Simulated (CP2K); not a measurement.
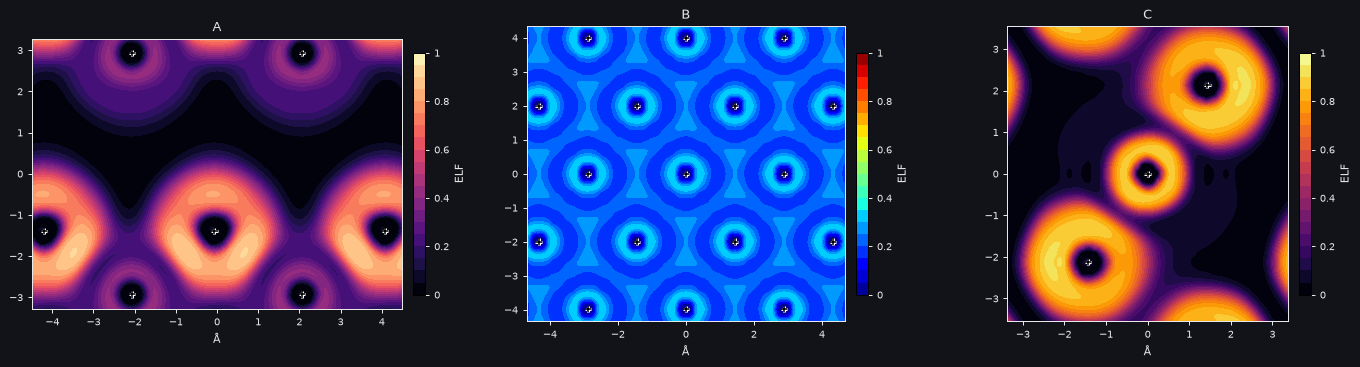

The ELF of 3 systems, each on a plane through atoms (crosses mark nuclei in the plane).

Computed with Kohn-Sham DFT of a periodic cell, PBE, GTH-PBE with UZH-TZVP basis in CP2K.

System 1: ZrS$_{2}$, the (110) plane of the conventional cell. Space group P-3m1; a cell that goes back to a database of computed crystals (as listed there, or changed since), not necessarily the ambient phase.

```
Zr S
1.0
     3.69138    0.00000    0.00000
    -1.84569    3.19683    0.00000
     0.00000    0.00000    6.04108
Zr S
1 2
Direct
  0.00000 0.00000 0.00000
  0.33333 0.66667 0.23791
  0.66667 0.33333 0.76209
```

System 2: Cu, the (011̄) plane of the conventional cell. Space group I4/mmm; a cell that goes back to a database of computed crystals (as listed there, or changed since), not necessarily the ambient phase; computed pressure about 9 GPa in this cell.

```yaml
crystal:
  lattice:
    - [1.69166, -1.14087, 2.04042]
    - [-1.69166, 1.14087, 2.04042]
    - [-1.53884, -2.28175, 0.00000]
  atoms:
    - { symbol: Cu, position: [0.00000, 0.00000, 0.00000] }
    - { symbol: Cu, position: [0.50000, 0.50000, 0.50000] }
```

System 3: InP, the (101̄) plane of the conventional cell. Space group P1; changed on purpose from its base cell (atoms moved at random by about 0.05 A); not relaxed (largest force 1.0 eV/Å); computed pressure about 4 GPa in this cell.

```
CELL_PARAMETERS angstrom
2.07218 -3.58911 0.00000
2.07218 -1.19637 -3.38385
4.14435 0.00000 0.00000
ATOMIC_POSITIONS crystal
In 0.00831 0.01191 0.98743
P 0.25413 0.23482 0.26652
```

Question: Which map belongs to which system?

Answer: Panel A is system 3, InP: the plane holds In and P. In–P (2.53 Å): the ELF peaks at about 0.90 in the valence shell of P, 0.9 Å from its nucleus, and is about 0.55 at the midpoint. Panel B is system 2, Cu: the plane holds Cu. Cu–Cu (2.46 Å): the ELF is about 0.25 at the midpoint: no shared electron pair shows on this line. Panel C is system 1, ZrS$_{2}$: the plane holds Zr and S. Zr–S (2.57 Å): the ELF peaks at about 0.85 in the valence shell of S, 0.8 Å from its nucleus, and is about 0.35 at the midpoint.

Timing: 3 timed runs behind this (PBE single point) took 52 s to 5.4 min of wall time each, on one thread of Arm Neoverse V1. Launch command of the longest: `OMP_NUM_THREADS=1 cp2k.psmp -i cu_scf.inp -o cu_scf.out`. The hosts were shared with other jobs, which can slow a run.
